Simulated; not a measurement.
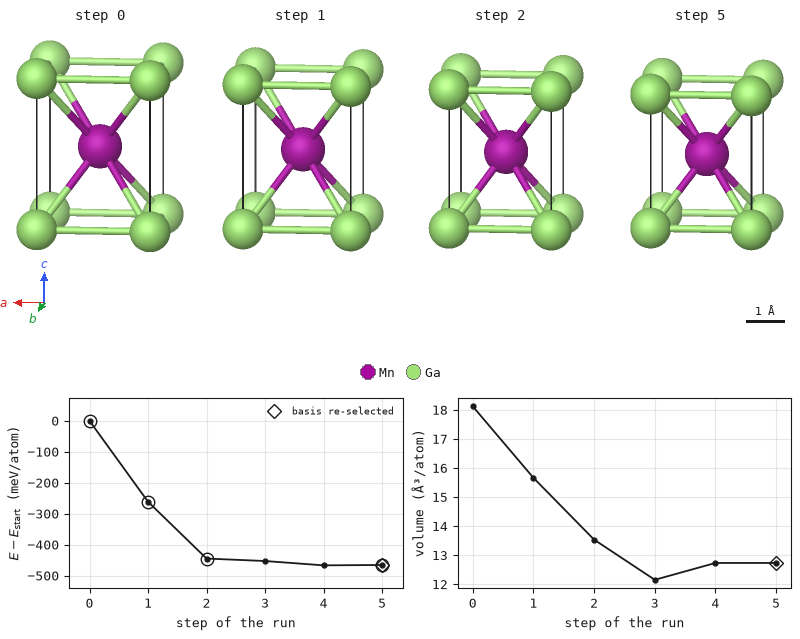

Frames of a relaxation of solid MnGa (a generated structure, set up in P4/mmm) (coarse preliminary run), marked on the history of the run. Style: ball-and-stick. Shown: the cell of the calculation, from a free direction.

Case: Mg → Mn on all its sites, cell and atoms relaxed.

These are results of DFT PBEsol, scalar-relativistic, plane waves, PAW, not measurements. Set-up: plane-wave cutoff 420 eV; k-point mesh 6 × 6 × 6; occupations gaussian; smearing width 0.1 eV; collinear spin; cell and atoms relaxed; force threshold 0.05 eV/Å; at most 60 steps.

Describe the path.

After 4 accepted moves (5 points after the start) the energy has fallen by 465 meV per atom. All forces vanish by symmetry, so only the cell relaxes. The pressure goes from −17.45 to 0.02 GPa. At 1 point the geometry stayed and the basis and grid were re-selected for the new cell (energy shift of 1.2 meV per atom at most each time). No atom moves by more than 0.005 Å relative to the cell. Cell: a = b 2.999 → 2.671 Å (−10.9 %), c 4.030 → 3.570 Å (−11.4 %). Volume −29.7 %. Some distances before and after: Ga–Ga 2.999 → 2.671 Å, Mn–Mn 2.999 → 2.671 Å, Ga–Mn 2.925 → 2.599 Å. The space group stays P4/mmm (No. 123). The run took of the order of 50 core-seconds on a shared host. Energy changes below include the shifts from bases selected anew. From step 0 to 1: volume −13.6 %, energy −261 meV per atom. From step 1 to 2: volume −13.6 %, energy −183 meV per atom. From step 2 to 5: volume −5.9 %, energy −20.8 meV per atom.
